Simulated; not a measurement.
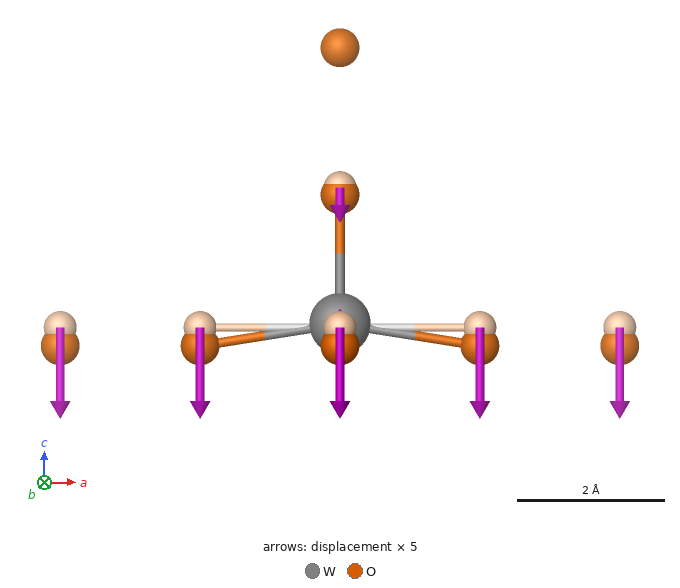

This is a relaxation of a slab of composition W3O8 (cut from the Pm-3m phase). The starting structure is drawn faded, the final one solid; purple arrows show the displacements, magnified 5 times.

Style: ball-and-stick. Shown: the atoms within 4.2 Å of the atom that moves most (axes of the 2 × 2 repeat of the cell, outlined in the plane, without the vacuum), along the b axis.

Case: (1 0 0) slab, atoms relaxed. The slab is the (1 0 0) face of WO3.

All numbers below come from an electronic-structure code, DFT PBE, scalar-relativistic, plane waves, PAW.

The input:
```yaml
crystal:
  lattice:
    - [3.8261309334, 0.0, 0.0]
    - [0.0, 3.8261309334, 0.0]
    - [0.0, 0.0, 22.6522618669]
  atoms:
    - { symbol: W, position: [0.0, 0.0, 0.3310927643] }
    - { symbol: O, position: [0.0, 0.5, 0.3310927643] }
    - { symbol: O, position: [0.5, 0.0, 0.3310927643] }
    - { symbol: O, position: [0.0, 0.0, 0.4155463822] }
    - { symbol: W, position: [0.0, 0.0, 0.5] }
    - { symbol: O, position: [0.0, 0.5, 0.5] }
    - { symbol: O, position: [0.5, 0.0, 0.5] }
    - { symbol: O, position: [0.0, 0.0, 0.5844536178] }
    - { symbol: W, position: [0.0, 0.0, 0.6689072357] }
    - { symbol: O, position: [0.0, 0.5, 0.6689072357] }
    - { symbol: O, position: [0.5, 0.0, 0.6689072357] }
basis:
  ecutwfc: 420
kpoints:
  mp_grid: { grid: [7, 7, 1] }
hamiltonian:
  xc: pbe
scf:
  occupations: { method: gaussian, width: 0.05 }
output:
  forces: true
  eigenvalues: true
  write_density: true
  write_potential: true
  elf: true
  volumetric_format: npy
relax:
  adjacent_minimum: "off"
  f_tol: 0.02
  max_steps: 60
efield:
  axis: 3
  dipole_correction: true
  ramp_width: 0.04
```

Launched with:
```bash
dft run input.yaml --threads 1 --pin off --max-ram 2560MiB --backend cpu --events-out ev --progress --plain --runs-dir out
```

Question: Atoms of which element are displaced furthest, and by how much?

Answer: Oxygen: up to 0.25 Å, against 0.05 Å for tungsten.

Question: Describe the change and its energy.

Answer: The energy falls by 1.640 eV per cell of the calculation in 5 geometry steps. The largest force component goes from 6.4 to 0.002 eV/Å. The largest moves, 0.25 Å, are those of O2, O3, O10 and O11. O2 goes along the normal (−c). By element the largest moves are O 0.25 Å, W 0.05 Å. The lattice vectors keep their values. Some distances before and after: W1–O4 1.913 → 1.764 Å, W1–O2 1.913 → 1.937 Å. Among the angles between lasting bonds that change: O2–W1–O2 180.0° → 162.0°, W1–O2–W1 180.0° → 162.0°, O2–W1–O4 90.0° → 99.0°. The run took 2.4 min on 1 thread of Intel(R) Xeon(R) Processor @ 2.70GHz, with other jobs on the host, peak memory 0.56 GiB.
